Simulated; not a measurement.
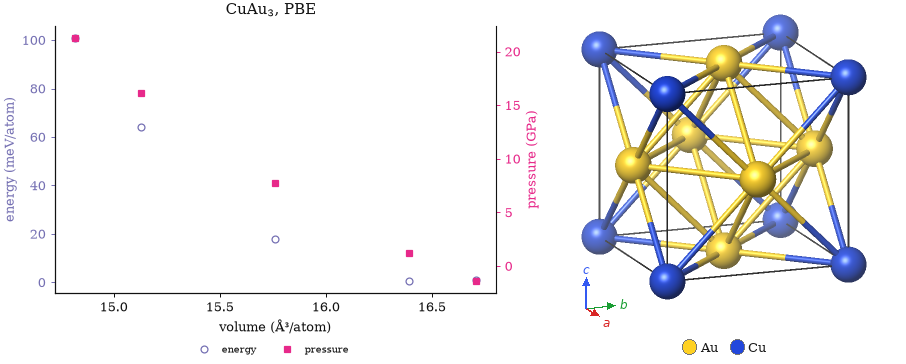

The figure shows the energy and pressure against volume for CuAu₃, space group Pm-3m (No. 221). The conventional cell is drawn beside the plot.

Cell as given: a = 3.980 Å, b = 3.980 Å, c = 3.980 Å, α = 90.00°, β = 90.00°, γ = 90.00°; 4 atoms.

Computed with an electronic-structure code: all-electron LAPW DFT, no spin polarisation; energies at scaled volumes of the given cell, shape and fractions fixed, counted from the fit's minimum, third-order Birch-Murnaghan fit. Level: PBE.

- k mesh: 7×7×7
- occupations: Fermi–Dirac
- smearing width: 0.05 eV
- potentials: all electron LAPW, scalar relativistic
- program settings: basis error eV/atom 0.001

The points at volume 15.45 Å³/atom and 16.08 Å³/atom are left out of the plot. What values does the calculation give there?

```
volume (Å³/atom)  energy (meV/atom)  pressure (GPa)
           15.45                 37           11.70
           16.08                  6            4.29
```

Keep in mind: spin-orbit coupling left out, heavy elements.

Timing: the PBE equation of state behind this (4 atoms in its input) needed 2.1 min of wall time on 2 threads of Intel Xeon Platinum 8488C (Sapphire Rapids). The host was shared, so the time is rough. The program was a development build.
